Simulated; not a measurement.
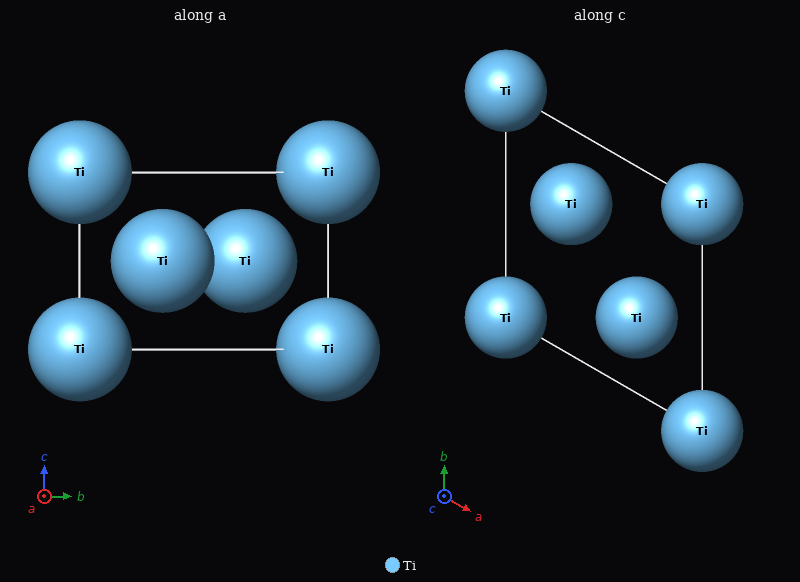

View along the a axis and along the c axis, drawn as a spheres-only model. The conventional unit cell is drawn as a box.

Ti, space group P6/mmm (No. 191), a = 4.58 Å, b = 4.58 Å, c = 2.83 Å, α = 90.00°, β = 90.00°, γ = 120.00°.

Level of theory and settings: DFT PBE, scalar-relativistic, plane waves, PAW, a 420 eV plane-wave basis, Brillouin-zone sampling on a 12×12×12 mesh, Gaussian smearing of 0.15 eV, no spin polarisation.

> Is it conducting or gapped at this level?

No gap: in this calculation bands cross the Fermi level.

> How far is the cell from zero pressure?

The computed pressure is 0.0 GPa, close to zero.

It goes back to a structure listed in the Materials Project. Earlier steps of the study may have refined or changed the cell and positions. The program was used for an electronic-structure calculation on it.

Timing: the PBE single point behind this (3 atoms in its input) took 7.5 s of wall time on one thread of AMD EPYC 7R43 (Zen 3), with a peak memory of 0.46 GiB. The host was shared with other jobs. The program was a development build.
